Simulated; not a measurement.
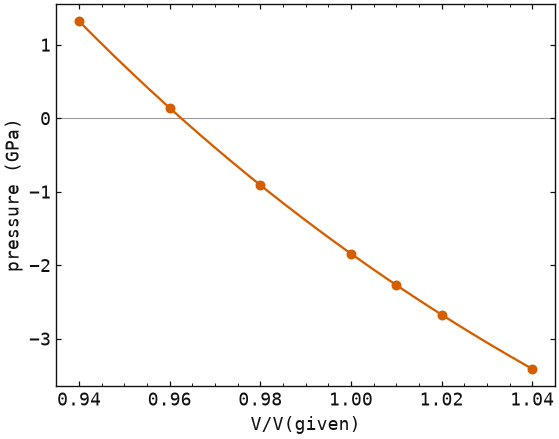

The plot gives the computed pressure against V/V(given) for Bi, space group R-3m (No. 166).

Structure:
```yaml
crystal:
  lattice:
    - [2.27300, 1.31232, 3.95400]
    - [-2.27300, 1.31232, 3.95400]
    - [0.00000, -2.62463, 3.95400]
  atoms:
    - { symbol: Bi, position: [0.23389, 0.23389, 0.23389] }
    - { symbol: Bi, position: [0.76611, 0.76611, 0.76611] }
```

How it was computed, with an electronic-structure code: periodic Kohn-Sham DFT of a crystal at fixed atoms, scaled to the stated factor times the given cell; pressure positive in compression. Level: LDA, no spin-orbit coupling.

| setting | value |
| --- | --- |
| method | frozen-core PAW |
| relativity | scalar |
| k mesh | 11×11×11 |
| occupations | Fermi–Dirac |
| smearing width | 0.03 eV |
| wave cutoff | 420 eV |
| PAW set | soft_2 |

V(given) is 35.38 Å³/atom.

From this curve and the settings, what does the calculation give for the largest field gradient Vzz at the same points?

The largest field gradient Vzz rises from −3.365 1e21 V/m² at V/V(given) 0.94 to −3.175 1e21 V/m² at 1.04.

```tsv
V/V(given)	largest field gradient Vzz (1e21 V/m²)
0.94	-3.365
0.96	-3.331
0.98	-3.294
1.00	-3.258
1.01	-3.237
1.02	-3.217
1.04	-3.175
```

Note: PAW files made with PBE; field gradient without spin-orbit coupling on heavy atoms; no gap: field gradients move with the k mesh; no spin-orbit coupling on heavy atoms; shape and atomic fractions are frozen while scaling, which makes layered, chain and framework solids too stiff.

Timing: 7 timed runs behind this (inputs of 2 atoms) took 9.9 to 30 s of wall time each (median 12 s), on one thread of Arm Neoverse V1 or Arm Neoverse V2. Launch command: `dft run input.yaml --threads 1 --pin off --max-ram 3072MiB --backend cpu --events-out ev --progress --plain --runs-dir out`. The hosts were shared with other jobs. The program was a development build.
